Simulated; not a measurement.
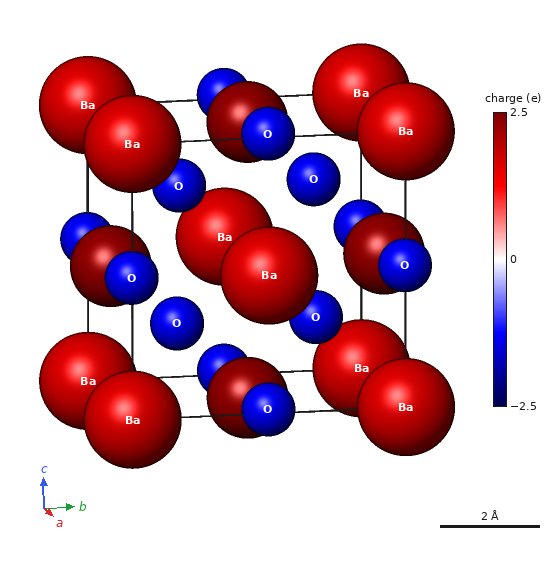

The crystal in a spheres-only representation, seen slightly off an axis. The wireframe shows the cell (the run's own, in a reduced setting). The atoms of this BaTiO3 cell are coloured by their Bader charge.

Computed with an electronic-structure code, DFT, PAW plane waves, r2SCAN. Settings: wavefunction cutoff 500 eV, k-points about 0.26 Å⁻¹ apart, Fermi-Dirac smearing of 0.1 eV, no spin polarisation.

**Give the charges by element.**

Most positive: Ti; most negative: O. Charges: about Ba +1.6 e; Ti +2.3 e; O -1.3 e.

The picture shows a structure as deposited in the Crystallography Open Database, scaled to 101.5 % of the listed volume; the geometry isn't optimised. A calculation with the program used it as input.

Time and hardware: the run behind this (10 atoms in its input) took 3.1 min on one thread (processor not recorded). The program was a development build.
